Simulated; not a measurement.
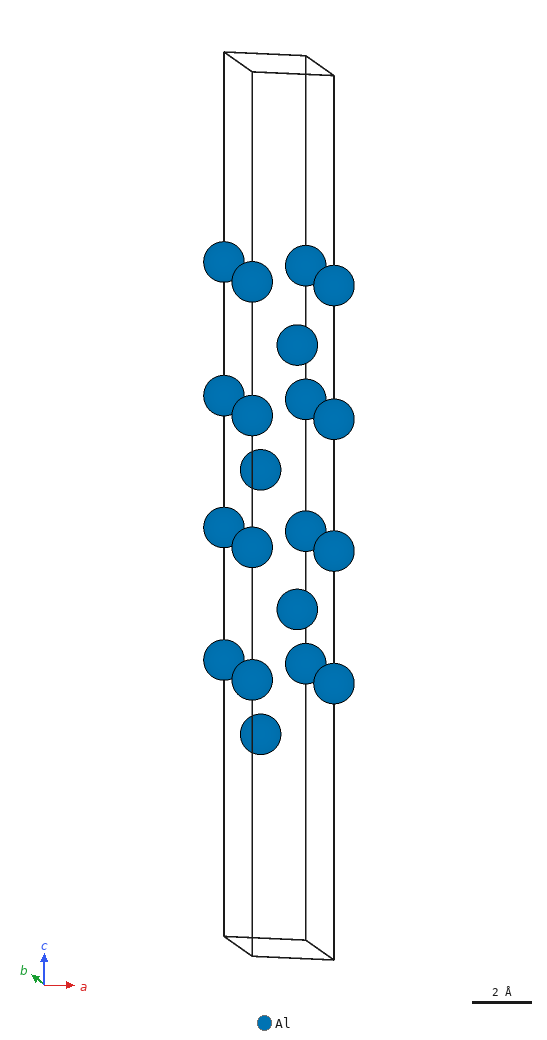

A spheres-only rendering, viewed from a general direction. The box is the simulation cell; atoms on or close to its faces, edges and corners are drawn wherever they repeat. Cell: a = 2.854 Å, b = 2.854 Å, c = 31.421 Å, α = 90.00°, β = 90.00°, γ = 120.00°.

The element is aluminium. The cell holds eight atoms.

Its origin is a structure based on an entry of the Materials Project, from which, or from its relaxed cell, a slab was cut. The atoms were relaxed in a fixed cell with DFT PBE, scalar-relativistic, plane waves, PAW.

The PBE relaxation behind this (8 atoms in its input) took 38 s of wall time on one thread of virtual AMD Turin (Zen 5), with a peak memory of 0.45 GiB. The host was shared, so the time is rough. The program was a development build.
